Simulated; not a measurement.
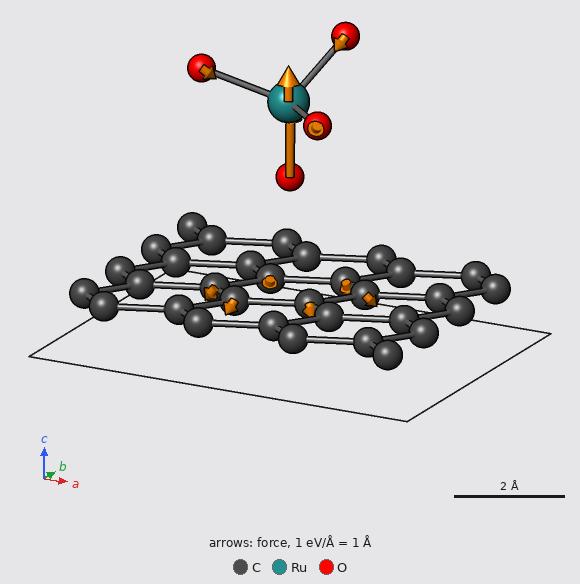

Starting geometry of a slab of composition RuC32O4 (cut from the R-3m phase) with the computed forces as orange arrows. A ball-and-stick model of the cell of the calculation, outlined in the plane, without the vacuum (origin shifted), seen slightly off an axis.

Case: 1 RuO4 a cell, tilted, over a hollow C-C site. The slab is the (0 0 1) face of C with RuO4 on it. 1 atoms are held fixed.

The calculation used DFT PBE+D3(BJ), scalar-relativistic, plane waves, PAW. (plane-wave cutoff 420 eV; k-point mesh 2 × 2 × 1; occupations gaussian; smearing width 0.05 eV; no spin polarisation; dipole correction; atoms relaxed in a fixed cell; force threshold 0.04 eV/Å; at most 100 steps)

Is this structure relaxed? If not, where do the atoms go?

Answer. It isn't relaxed: the largest force vector, on an O atom, is 1.49 eV/Å. The final displacements follow the starting forces only in part (cosine between the two patterns 0.33). The largest move is that of an O atom, 1.65 Å at 56° to the normal (+c side). Largest moves by element: O 1.65 Å, Ru 0.57 Å, C 0.02 Å. The cell doesn't change. Near-neighbour distances that change, for instance: O–Ru 1.710 → 1.703 Å. After 24 accepted moves (26 points after the start) the energy has fallen by 0.448 eV per cell of the calculation. The largest force component goes from 1.5 to 0.016 eV/Å. 2 steps only repeated the SCF at the same geometry. The forces were under the threshold at step 8 (counted from 0), but the run went on from there.

Time and hardware: the PBE+D3(BJ) relaxation behind this (37 atoms in its input) took 4.3 min of wall time on 4 threads of Intel Xeon 6975P-C (Granite Rapids), with a peak memory of 4.3 GiB. Command: `dft run input.yaml --threads 4 --pin off --max-ram 10240MiB --backend cpu --events-out ev --progress --plain --runs-dir out`. The host was shared, and the program was a development build.
